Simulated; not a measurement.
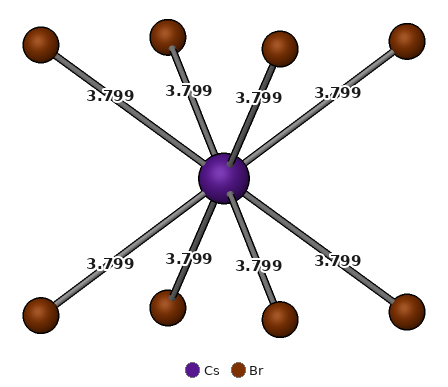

The surroundings of site Cs1 (at 0.000, 0.000, 0.000) in CsBr (Pm-3m, No. 221), with bond lengths in Å.

Source of the atomic positions: the geometry relaxed with DFT PBE, scalar-relativistic, plane waves, PAW.

```xyz
2
Lattice="4.3865 0.0000 0.0000 0.0000 4.3865 0.0000 0.0000 0.0000 4.3865" Properties=species:S:1:pos:R:3 pbc="T T T"
Cs    0.0000    0.0000    0.0000
Br    2.1933    2.1933    2.1933
```

Bond valence s = exp((R0 − d)/b), R0 fitted to published crystal structures with b = 0.37 Å; R0 in Å: Cs+–Br 2.961.

Question: Calculate the bond-valence sum of Cs1 from the bonds drawn.

Answer: 8 × 0.104 = 0.83 v.u., against a formal valence of 1: underbonded (bonds long for this ion) by 0.17.

Question: And over the whole structure?

Answer:
```
site              x, y, z  formal valence  bond-valence sum  difference
 Cs1  0.000, 0.000, 0.000              +1              0.83       -0.17
 Br1  0.500, 0.500, 0.500              −1              0.83       -0.17
```

These sums include all anions within 5 Å. The global instability index (root mean square of the differences over all atoms) is 0.17 v.u.: moderate strain, common in real structures. Cells relaxed with PBE tend to have slightly long bonds, which would lower such sums; a cell held at other lengths needn't follow.

A run of the PBE cell relaxation behind this (2 atoms in its input) took 3 s (wall time) on one thread of Intel Xeon 6975P-C (Granite Rapids), with a peak memory of 0.37 GiB. Launch command: `dft run input.yaml --threads 1 --pin off --max-ram 2560MiB --backend cpu --events-out ev --progress --plain --runs-dir out`. The host was shared, and the program was a development build.
